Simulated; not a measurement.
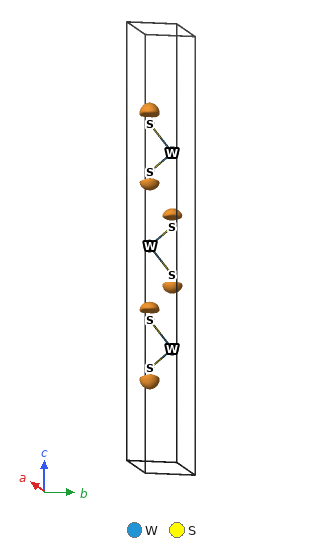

WS₂. Isosurface of the ELF at 0.9 (orange), seen at an oblique angle. Only the valence region is drawn (cores and ρ < 0.01 e/Å³ removed). Sticks mark near contacts.

Space group P-6m2; a cell that goes back to a database of computed crystals (as listed there, or changed since), not necessarily the ambient phase.

Computed with an electronic-structure code, DFT PBEsol, scalar-relativistic, plane waves, PAW.

In a PAW calculation such maps are meaningful between the atoms, not at the nuclei.

> Describe the localisation domains.

The surface consists of six lobes on S, pointing away from the bonds (lone pairs), counted in one cell of 9 atoms. Regions shared between cells count once.

Values along some short contacts:
W–S (2.40 Å): the ELF peaks at about 0.85 in the valence shell of S, 0.8 Å from its nucleus, and is about 0.50 at the midpoint.

A run of the PBEsol cell relaxation behind this (9 atoms in its input) took 47 s of wall time on 4 threads of Arm Neoverse V1, with a peak memory of 0.71 GiB. The host was shared with other jobs. The program was a development build.
